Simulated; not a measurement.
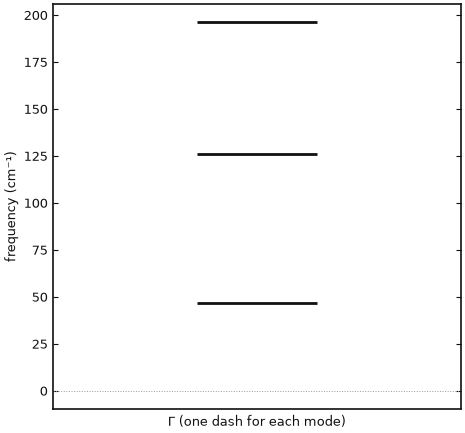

The picture above shows the zone-centre optical phonon frequencies (the three acoustic modes are left out).

Computed with an electronic-structure code: harmonic phonon frequencies at the zone centre with atoms at rest in the given cell, without the long-range term of polar modes, the three translations left out, imaginary frequencies are negative; plane waves with PAW datasets, Γ-centred k mesh. Level: LDA, no spin polarisation.

Q: For which of these solids was it computed?
A. Ga, C2/c (No. 15), 17.3 Å³/atom
B. Sn₂Pt, Fm-3m (No. 225), 21.9 Å³/atom
C. TiZn₃, Pm-3m (No. 221), 14.1 Å³/atom

A: A, Ga: modes from 46.9 to 196.1 cm⁻¹. The others give: TiZn₃, modes from 142.0 to 263.9 cm⁻¹; Sn₂Pt, modes from 133.8 to 145.1 cm⁻¹.

For Ga, limits of the calculation: metal sensitive to the k mesh.

For Sn₂Pt, limits of the calculation: metal sensitive to the k mesh.

For TiZn₃, limits of the calculation: metal sensitive to the k mesh.

Timing: 3 timed runs behind this (LDA phonon) took 85 s to 4.6 min of wall time each, on one thread of Arm Neoverse V1 or Arm Neoverse V2. The hosts were shared, so the times are rough. The program was a development build.
